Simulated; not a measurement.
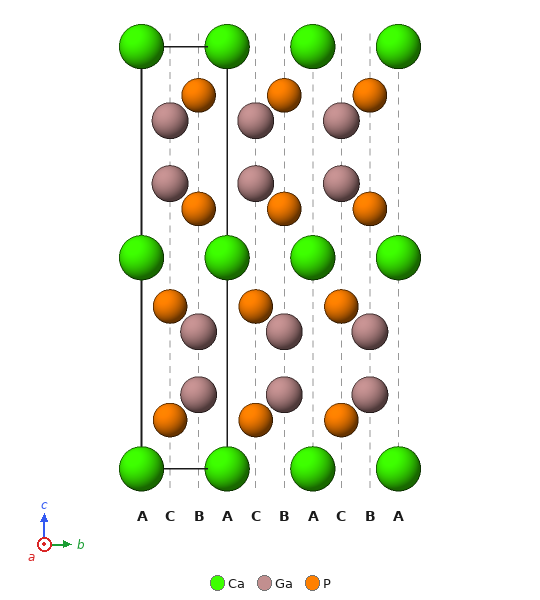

Projection along an edge of the hexagonal mesh, stacking direction c upwards. The dashed lines mark the three columns A (0, 0), B (1/3, 2/3) and C (2/3, 1/3). The sequence starts with the first layer at or above the cell's origin.

System CaGa2P2; source of the atomic positions: the input geometry of an electronic-structure calculation (not necessarily at equilibrium).

Q: Give the sequence of layers in one repeat, with element and column.

A: Ca(A) – P(C) – Ga(B) – Ga(B) – P(C) – Ca(A) – P(B) – Ga(C) – Ga(C) – P(B) (ten layers in 16.40 Å).

Heights of the layers:

```tsv
layer	atoms (column)	height (Å)	to next (Å)
1	Ca(A)	0.00	1.89
2	P(C)	1.89	0.98
3	Ga(B)	2.88	2.44
4	Ga(B)	5.32	0.98
5	P(C)	6.31	1.89
6	Ca(A)	8.20	1.89
7	P(B)	10.09	0.98
8	Ga(C)	11.08	2.44
9	Ga(C)	13.52	0.98
10	P(B)	14.51	1.89
```

Time and hardware: the PBE single point behind this (10 atoms in its input) took 23 s (wall time) on 2 threads of Arm Neoverse V2, with a peak memory of 0.76 GiB. The host was shared, so the time is rough. The program was a development build.
